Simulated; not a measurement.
# What a change does: single-point calculation on MnGa4

System: MnGa4 (Im-3m, 5 atoms in the cell).
Method of run 1: DFT PBE, scalar-relativistic, plane waves, PAW, spin-polarised.

The structure derives from a Materials Project entry. Text and figures count atoms from 1; the logs count them from 0 in places.

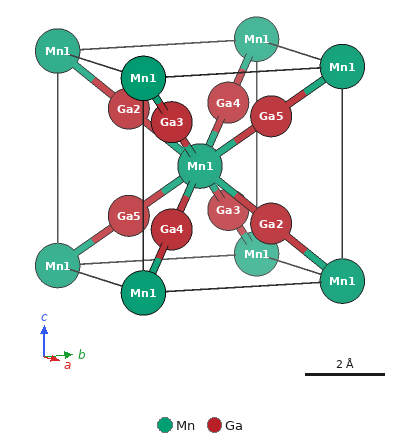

**Figure 1.** The structure (ball-and-stick view of the cell 2 times as large as that of the calculation, set on its symmetry axes, seen slightly off an axis; atoms are numbered from 1 in the order of the input). Near neighbours in the crystal (not all of them lie inside the picture): Mn has 8 Ga at 2.40 Å; Ga has 2 Mn at 2.40 Å.

Input file, run 1:
```yaml
crystal:
  lattice:
    - [-2.77186439, 2.77186439, 2.77186439]
    - [2.77186439, -2.77186439, 2.77186439]
    - [2.77186439, 2.77186439, -2.77186439]
  atoms:
    - { symbol: Mn, position: [0.0, 0.0, 0.0], spin: 4.0 }
    - { symbol: Ga, position: [0.0, 0.0, 0.5] }
    - { symbol: Ga, position: [0.0, 0.5, 0.0] }
    - { symbol: Ga, position: [0.5, 0.0, 0.0] }
    - { symbol: Ga, position: [0.5, 0.5, 0.5] }
basis:
  ecutwfc: 420
kpoints:
  mp_grid: { grid: [6, 6, 6] }
hamiltonian:
  xc: pbe
scf:
  occupations: { method: gaussian, width: 0.1 }
output:
  forces: true
  stress: true
  eigenvalues: true
  populations: true
magnetization:
  spin_polarized: true
```

Command:
```bash
dft run input.yaml --threads 1 --pin off --max-ram 2560MiB --backend cpu --events-out ev --progress --plain --runs-dir out
```

Hardware: 1 thread of Intel Xeon (Granite Rapids), 192 GiB of memory available, shared host.

Output, shortened to warnings, some set-up lines, iterations and results (run 1):
```
Basis set: ecut = 420 eV, 1601 PW (Γ), exchange–correlation on 72×72×72 points (8 copies of the dense FFT grid, shifted against one another)
Symmetry: 48 space group operations
k-points: 16 of 216
Initial density: superposition of atomic densities (chi_scale 0.1, normalization cell)
[...]
SCF iter   1: F=—  HF=-19032.552991 eV  |F-HF|=—  |Δ(HF+E_count)|=         —  Δρ=1.20e-1 (↑1.20e-1 ↓1.05e-1)  dr2=2.90e0  dr2_m=9.46e0  M=0.736 μB ∫|m|=1.273 μB  β_m=0.30  …
SCF iter   2: F=—  HF=-19031.592806 eV  |F-HF|=—  |Δ(HF+E_count)|=   9.60e-1  Δρ=8.49e-2 (↑7.14e-2 ↓8.49e-2)  dr2=2.93e0  dr2_m=4.52e0  M=0.745 μB ∫|m|=1.284 μB  β_m=0.63  …
SCF iter   3: F=—  HF=-19032.327740 eV  |F-HF|=—  |Δ(HF+E_count)|=   7.35e-1  Δρ=4.02e-2 (↑4.02e-2 ↓1.48e-2)  dr2=9.33e-1  dr2_m=4.09e-1  M=0.501 μB ∫|m|=0.881 μB  β_m=0.60  …
SCF iter   4: F=—  HF=-19031.737762 eV  |F-HF|=—  |Δ(HF+E_count)|=   5.90e-1  Δρ=7.07e-3 (↑4.97e-3 ↓7.07e-3)  dr2=3.23e-1  dr2_m=6.51e-3  M=0.474 μB ∫|m|=0.771 μB  β_m=0.69  …
SCF iter   5: F=—  HF=-19031.631513 eV  |F-HF|=—  |Δ(HF+E_count)|=   1.06e-1  Δρ=1.09e-2 (↑6.23e-3 ↓1.09e-2)  dr2=2.36e-1  dr2_m=5.47e-3  M=0.439 μB ∫|m|=0.667 μB  β_m=0.67  …
SCF iter   6: F=—  HF=-19031.716934 eV  |F-HF|=—  |Δ(HF+E_count)|=   8.54e-2  Δρ=8.86e-3 (↑6.40e-3 ↓8.86e-3)  dr2=2.03e-1  dr2_m=1.36e-3  M=0.450 μB ∫|m|=0.688 μB  β_m=0.84  …
SCF iter   7: F=—  HF=-19031.749526 eV  |F-HF|=—  |Δ(HF+E_count)|=   3.26e-2  Δρ=9.79e-4 (↑9.79e-4 ↓5.98e-4)  dr2=1.80e-3  dr2_m=1.76e-4  M=0.476 μB ∫|m|=0.746 μB  β_m=0.81  …
SCF iter   8: F=—  HF=-19031.749318 eV  |F-HF|=—  |Δ(HF+E_count)|=   2.08e-4  Δρ=3.19e-4 (↑3.19e-4 ↓3.00e-4)  dr2=4.08e-4  dr2_m=2.02e-6  M=0.476 μB ∫|m|=0.744 μB  β_m=0.90  …
SCF iter   9: F=—  HF=-19031.749363 eV  |F-HF|=—  |Δ(HF+E_count)|=   4.46e-5  Δρ=1.62e-4 (↑1.62e-4 ↓1.05e-4)  dr2=7.91e-5  dr2_m=7.66e-7  M=0.476 μB ∫|m|=0.745 μB  β_m=0.95  …
SCF iter  10: F=—  HF=-19031.749367 eV  |F-HF|=—  |Δ(HF+E_count)|=   4.41e-6  Δρ=8.14e-5 (↑8.14e-5 ↓6.49e-5)  dr2=2.23e-5  dr2_m=6.04e-8  M=0.476 μB ∫|m|=0.745 μB  β_m=0.98  …
SCF iter  11: F=—  HF=-19031.749367 eV  |F-HF|=—  |Δ(HF+E_count)|=   2.78e-7  Δρ=4.50e-6 (↑2.77e-6 ↓4.50e-6)  dr2=3.97e-8  dr2_m=3.46e-9  M=0.476 μB ∫|m|=0.745 μB  β_m=0.99  …
SCF iter  12: F=—  HF=-19031.749367 eV  |F-HF|=—  |Δ(HF+E_count)|=   4.48e-8  Δρ=4.08e-6 (↑3.23e-6 ↓4.08e-6)  dr2=5.09e-8  dr2_m=1.61e-10  M=0.476 μB ∫|m|=0.745 μB  β_m=0.99  …
SCF iter  13: F=-19031.749367 eV  HF=-19031.749367 eV  |F-HF|=2.00e-9  |Δ(HF+E_count)|=   1.88e-9  Δρ=8.38e-7 (↑5.90e-7 ↓8.38e-7)  dr2=2.06e-9  dr2_m=1.35e-11  M=0.476 μB …
SCF 1 converged in 13 iterations: F = -19031.749367 eV  dr2 = 2.06e-9
SCF converged after 13 iterations
Magnetization: 0.4757 μB (33.7379 up, 33.2621 down)
Absolute magnetization: 0.7410 μB (∫|ρ↑−ρ↓|, with the PAW one-centre terms)
Spin contamination: 0.0378 ħ² per cell (⟨S²⟩ above its minimum at these occupations)
Per-site moments (μB) at R_I (Å): [(0.5757062558655934, 0.990208303254001), (-0.014124124762759397, 0.990208303254001), (-0.014124124762759234, 0.990208303254001), (-0.014124124762759496, 0.990208303254001), (-0.014124124762759548, 0.990208303254001)]
Free energy (F): -19031.749367 eV
Harris-Foulkes:  -19031.749367 eV  (|F-HF|=2.00e-9)
Internal energy: -19031.741658 eV  (E = F + TS)
E sigma→0 (E₀):  -19031.745513 eV
Entropy (-TS):   -0.007709 eV (-1.542 meV/atom)
Fermi energy:    11.267183 eV
--- Per-component energies (eV) ---
  E_band       = -370.386351
  E_kinetic    = 774.718496
  E_local      = -9712.245508  (includes V_loc(G=0)·N_el)
  E_nonlocal   = 1929.447168
  E_hartree    = 4473.464543
  E_xc         = -394.527543
  E_vxc        = -383.110830  (∫ρ·V_xc dr)
  E_paw        = -9244.816602  (= ΣΔE_a)
  E_vpaw       = -1926.121871  (= ΣTr[D̂ρ^β])
  E_aug_tail   = -0.000259  (compensation charges beyond the density's cutoff)
  E_ewald      = -6857.781953
  E_smearing   = -0.007709  (= −TS)
  E_closure    = -0.000000  (closes the sum)
  Σ components = -19031.749367   (vs F -19031.749367, Δ=0.00e0)
--- Forces (eV/Å), atoms counted from 1 ---
  atom   1  Mn    -0.00000000     0.00000000     0.00000000
  atom   2  Ga     0.00000000     0.00000000     0.00000000
  atom   3  Ga     0.00000000    -0.00000000     0.00000000
  atom   4  Ga     0.00000000    -0.00000000     0.00000000
  atom   5  Ga     0.00000000     0.00000000     0.00000000
  max |Σ_I F_I| component: 1.45e-29 eV/Å
--- Stress (GPa, compression-positive) ---
        2.703728      -0.000000       0.000000
        0.000000       2.703728       0.000000
       -0.000000       0.000000       2.703728
  P = ⅓ Tr σ = 2.7037 GPa (27.037 kbar)
--- Löwdin populations: 5 sites ---
  site symbol       q [e]    m [muB]
     0     Mn     14.5907     0.6143
     1     Ga     13.0690    -0.0333
     2     Ga     13.0690    -0.0333
     3     Ga     13.0690    -0.0333
     4     Ga     13.0690    -0.0333
  spilling = 0.001987 (of n_electrons = 67.000000)
```

The input of run 2 differs as follows (lines with − go, lines with + come):
```diff
-    - { symbol: Mn, position: [0.0, 0.0, 0.0], spin: 4.0 }
+    - { symbol: Mn, position: [0.0, 0.0, 0.0], spin: 0.63 }
-  mp_grid: { grid: [6, 6, 6] }
+  mp_grid: { grid: [10, 10, 10] }
```

How does run 2 compare with run 1?

With the same functional and potentials, run 2 lies 1.2 meV per atom higher (other lines of the input change too). The net moment of the cell goes from 0.48 to 0.58 μB. The number of SCF iterations is the same. The irreducible k-points go from 16 to 47. On the same kind of shared host run 2 took about 3.1 times as long.

Output, shortened to warnings, some set-up lines, iterations and results (run 2):
```
Basis set: ecut = 420 eV, 1601 PW (Γ), exchange–correlation on 72×72×72 points (8 copies of the dense FFT grid, shifted against one another)
Symmetry: 48 space group operations
k-points: 47 of 1000
Initial density: superposition of atomic densities (chi_scale 0.1, normalization cell)
[...]
SCF iter   1: F=—  HF=-19031.071638 eV  |F-HF|=—  |Δ(HF+E_count)|=         —  Δρ=2.54e-2 (↑2.54e-2 ↓2.39e-2)  dr2=2.89e0  dr2_m=1.85e-2  M=0.487 μB ∫|m|=0.589 μB  β_m=0.30  …
SCF iter   2: F=—  HF=-19030.929374 eV  |F-HF|=—  |Δ(HF+E_count)|=   1.42e-1  Δρ=2.02e-2 (↑2.02e-2 ↓1.91e-2)  dr2=2.96e0  dr2_m=1.24e-2  M=0.553 μB ∫|m|=0.682 μB  β_m=0.60  …
SCF iter   3: F=—  HF=-19031.763319 eV  |F-HF|=—  |Δ(HF+E_count)|=   8.34e-1  Δρ=1.81e-2 (↑1.81e-2 ↓1.59e-2)  dr2=2.49e0  dr2_m=5.87e-3  M=0.570 μB ∫|m|=0.716 μB  β_m=0.54  …
SCF iter   4: F=—  HF=-19031.821271 eV  |F-HF|=—  |Δ(HF+E_count)|=   5.80e-2  Δρ=7.24e-3 (↑6.44e-3 ↓7.24e-3)  dr2=2.59e-1  dr2_m=1.14e-3  M=0.544 μB ∫|m|=0.703 μB  β_m=0.70  …
SCF iter   5: F=—  HF=-19031.482088 eV  |F-HF|=—  |Δ(HF+E_count)|=   3.39e-1  Δρ=1.13e-2 (↑1.13e-2 ↓1.13e-2)  dr2=4.51e-1  dr2_m=1.30e-4  M=0.546 μB ∫|m|=0.733 μB  β_m=0.85  …
SCF iter   6: F=—  HF=-19031.705298 eV  |F-HF|=—  |Δ(HF+E_count)|=   2.23e-1  Δρ=7.06e-3 (↑7.06e-3 ↓6.81e-3)  dr2=1.82e-1  dr2_m=3.63e-5  M=0.557 μB ∫|m|=0.757 μB  β_m=0.92  …
SCF iter   7: F=—  HF=-19031.743301 eV  |F-HF|=—  |Δ(HF+E_count)|=   3.80e-2  Δρ=5.97e-4 (↑5.97e-4 ↓4.71e-4)  dr2=6.98e-4  dr2_m=3.71e-5  M=0.576 μB ∫|m|=0.791 μB  β_m=0.96  …
SCF iter   8: F=—  HF=-19031.743482 eV  |F-HF|=—  |Δ(HF+E_count)|=   1.81e-4  Δρ=3.30e-4 (↑3.30e-4 ↓1.32e-4)  dr2=3.20e-4  dr2_m=1.20e-5  M=0.575 μB ∫|m|=0.794 μB  β_m=0.98  …
SCF iter   9: F=—  HF=-19031.743517 eV  |F-HF|=—  |Δ(HF+E_count)|=   3.51e-5  Δρ=2.29e-4 (↑2.29e-4 ↓1.81e-4)  dr2=1.71e-4  dr2_m=4.72e-7  M=0.576 μB ∫|m|=0.796 μB  β_m=0.99  …
SCF iter  10: F=—  HF=-19031.743526 eV  |F-HF|=—  |Δ(HF+E_count)|=   8.58e-6  Δρ=1.41e-5 (↑8.63e-6 ↓1.41e-5)  dr2=4.18e-7  dr2_m=2.54e-8  M=0.575 μB ∫|m|=0.796 μB  β_m=1.00  …
SCF iter  11: F=—  HF=-19031.743526 eV  |F-HF|=—  |Δ(HF+E_count)|=   1.19e-7  Δρ=5.68e-6 (↑5.68e-6 ↓5.44e-6)  dr2=8.17e-8  dr2_m=7.11e-11  M=0.575 μB ∫|m|=0.795 μB  β_m=0.91  …
SCF iter  12: F=—  HF=-19031.743526 eV  |F-HF|=—  |Δ(HF+E_count)|=   8.21e-9  Δρ=1.50e-6 (↑1.33e-6 ↓1.50e-6)  dr2=6.80e-9  dr2_m=1.85e-10  M=0.575 μB ∫|m|=0.795 μB  β_m=0.96  …
SCF iter  13: F=-19031.743526 eV  HF=-19031.743526 eV  |F-HF|=3.69e-8  |Δ(HF+E_count)|=   8.92e-9  Δρ=3.26e-6 (↑3.26e-6 ↓2.89e-6)  dr2=3.94e-8  dr2_m=3.32e-11  M=0.575 μB …
SCF 1 converged in 13 iterations: F = -19031.743526 eV  dr2 = 3.94e-8
SCF converged after 13 iterations
Magnetization: 0.5751 μB (33.7875 up, 33.2125 down)
Absolute magnetization: 0.7904 μB (∫|ρ↑−ρ↓|, with the PAW one-centre terms)
Spin contamination: 0.0358 ħ² per cell (⟨S²⟩ above its minimum at these occupations)
Per-site moments (μB) at R_I (Å): [(0.6274031241616989, 0.990208303254001), (-0.011138799528735454, 0.990208303254001), (-0.011138799528735494, 0.990208303254001), (-0.011138799528735472, 0.990208303254001), (-0.011138799528735588, 0.990208303254001)]
Free energy (F): -19031.743526 eV
Harris-Foulkes:  -19031.743526 eV  (|F-HF|=3.69e-8)
Internal energy: -19031.733531 eV  (E = F + TS)
E sigma→0 (E₀):  -19031.738529 eV
Entropy (-TS):   -0.009994 eV (-1.999 meV/atom)
Fermi energy:    11.239552 eV
--- Per-component energies (eV) ---
  E_band       = -370.439843
  E_kinetic    = 774.683995
  E_local      = -9712.135891  (includes V_loc(G=0)·N_el)
  E_nonlocal   = 1929.470400
  E_hartree    = 4473.367089
  E_xc         = -394.529571
  E_vxc        = -383.112048  (∫ρ·V_xc dr)
  E_paw        = -9244.807342  (= ΣΔE_a)
  E_vpaw       = -1926.092291  (= ΣTr[D̂ρ^β])
  E_aug_tail   = -0.000259  (compensation charges beyond the density's cutoff)
  E_ewald      = -6857.781953
  E_smearing   = -0.009994  (= −TS)
  E_closure    = 0.000000  (closes the sum)
  Σ components = -19031.743526   (vs F -19031.743526, Δ=0.00e0)
--- Forces (eV/Å), atoms counted from 1 ---
  atom   1  Mn    -0.00000000     0.00000000     0.00000000
  atom   2  Ga     0.00000000     0.00000000    -0.00000000
  atom   3  Ga     0.00000000    -0.00000000     0.00000000
  atom   4  Ga     0.00000000    -0.00000000    -0.00000000
  atom   5  Ga     0.00000000    -0.00000000     0.00000000
  max |Σ_I F_I| component: 2.88e-29 eV/Å
--- Stress (GPa, compression-positive) ---
        2.784735       0.000000      -0.000000
        0.000000       2.784735      -0.000000
        0.000000      -0.000000       2.784735
  P = ⅓ Tr σ = 2.7847 GPa (27.847 kbar)
--- Löwdin populations: 5 sites ---
  site symbol       q [e]    m [muB]
     0     Mn     14.5864     0.6684
     1     Ga     13.0702    -0.0220
     2     Ga     13.0702    -0.0220
     3     Ga     13.0702    -0.0220
     4     Ga     13.0702    -0.0220
  spilling = 0.001985 (of n_electrons = 67.000000)
```

The two runs side by side:

```csv
quantity,run 1,run 2
outcome,converged,converged
free energy per atom (eV),−3806.3499,−3806.3487
"energy per atom, smearing taken to zero (eV)",−3806.3491,−3806.3477
gap on the mesh (eV),0.00,0.00
net moment of the cell (μB),0.48,0.58
absolute moment of the cell (μB),0.74,0.79
pressure (GPa),2.70,2.78
largest force (eV/Å),0.000,0.000
SCF iterations,13,13
irreducible k-points,16,47
plane waves at Γ,1601,1601
wall time (shared host),6 s,18 s
```
